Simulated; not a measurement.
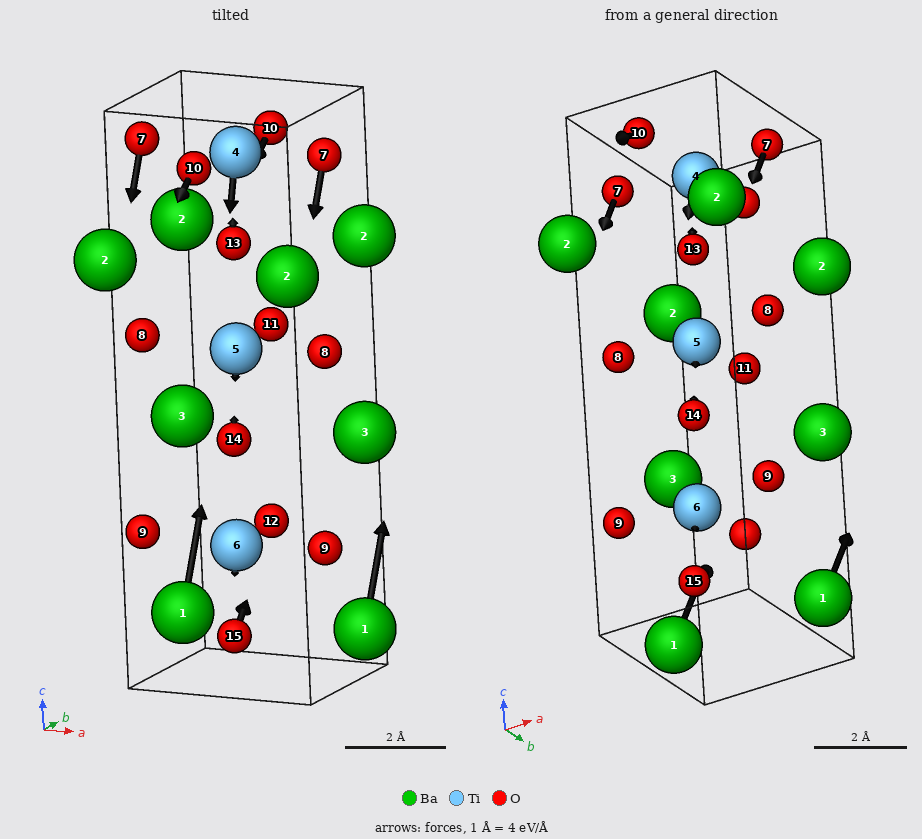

Spheres-only representation of a periodic structure, projected slightly off an axis and from a general direction. The frame is the cell (the run's own, in a reduced setting); atoms at its boundary are shown with their periodic copies. The arrows are the computed forces on the atoms.

System: BaTiO$_{3}$. Run with DFT r2SCAN, scalar-relativistic, plane waves, PAW and these settings: plane waves up to 500 eV, k-points about 0.26 Å⁻¹ apart, Gaussian smearing of 0.05 eV, no spin polarisation.

Has this structure been optimised to equilibrium?

No. The atoms still feel forces of up to about 6.7 eV/Å, far above a usual threshold of 0.01 to 0.03 eV/Å.

Which atom is pushed hardest?

Ba1, about 6.7 eV/Å.

The structure comes from a structure as deposited in the Crystallography Open Database. The cell was then strained or its atoms displaced on purpose. It was run through an electronic-structure code as a DFT input.

Run time: the r2SCAN single point behind this (15 atoms in its input) took 58 s on 2 threads of Intel Xeon at 2.7 GHz, with a peak memory of 1 GiB. The host was shared, and the program was a development build.
